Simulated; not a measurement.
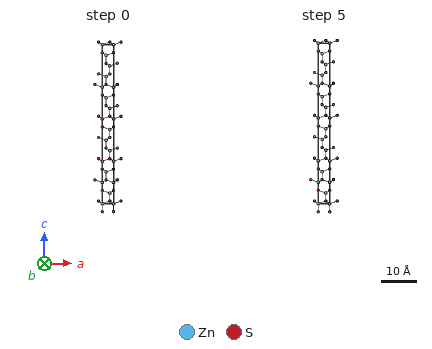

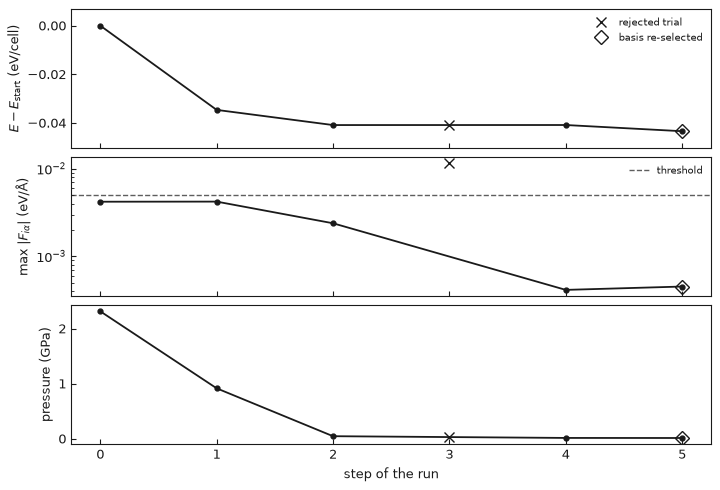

First and last geometry of a relaxation of a crystal of ZnS (set up in R3m), with the history of the run. The picture is a ball-and-stick view of the conventional cell (3 times the calculation's cell), seen along the b axis. Lengths and directions refer to the drawn axes.

The calculation used DFT PBE, scalar-relativistic, plane waves, PAW. Settings: plane-wave cutoff 420 eV; k-point mesh 12 × 12 × 12; occupations gaussian; smearing width 0.02 eV; no spin polarisation; cell and atoms relaxed; force threshold 0.005 eV/Å; at most 80 steps.

What do the curves and the structures tell?

Answer. It converged. Over 3 accepted moves (5 points after the start) the energy falls by 43.4 meV per cell of the calculation. Largest force component: 0.0042 eV/Å at the start, 0.00045 eV/Å at the end. Pressure: 2.31 GPa at the start and 0.01 GPa at the end. The line search rejected the trial step at point 3 of the run, counted from 0. The SCF was repeated once at an unchanged geometry on a basis and grid sized afresh for the cell, which shifted the energy by 2.6 meV per cell of the calculation at most. The atoms keep their places relative to the cell (all moves are under 0.005 Å). The drawn cell changes as follows: a = b 3.808 → 3.847 Å (+1.0 %), c 46.712 → 47.200 Å (+1.0 %); the volume changes by +3.1 %. Some distances before and after: S–Zn 2.337 → 2.361 Å. The space group stays R3m (No. 160).

| step | E − E(0), meV/atom | largest force component, eV/Å | pressure, GPa | volume, Å³/atom | note |
| --- | --- | --- | --- | --- | --- |
| 0 | 0.00 | 0.0042 | 2.31 | 19.552 |  |
| 1 | -3.46 | 0.0042 | 0.92 | 19.914 |  |
| 2 | -4.09 | 0.0024 | 0.05 | 20.157 |  |
| 3 | -4.08 | 0.0116 | 0.03 | 20.162 | rejected |
| 4 | -4.09 | 0.0004 | 0.01 | 20.167 |  |
| 5 | -4.34 | 0.0005 | 0.01 | 20.167 | same geometry, new basis |

Time and hardware: a run of the PBE cell relaxation behind this (10 atoms in its input) took 4.7 min of wall time on 4 threads of Intel Xeon Platinum 8259CL (Skylake/Cascade Lake), with a peak memory of 1.7 GiB. The command was `dft run input.yaml --threads 4 --pin off --max-ram 10240MiB --backend cpu --events-out ev --progress --plain --runs-dir out`. The host was shared with other jobs. The program was a development build.
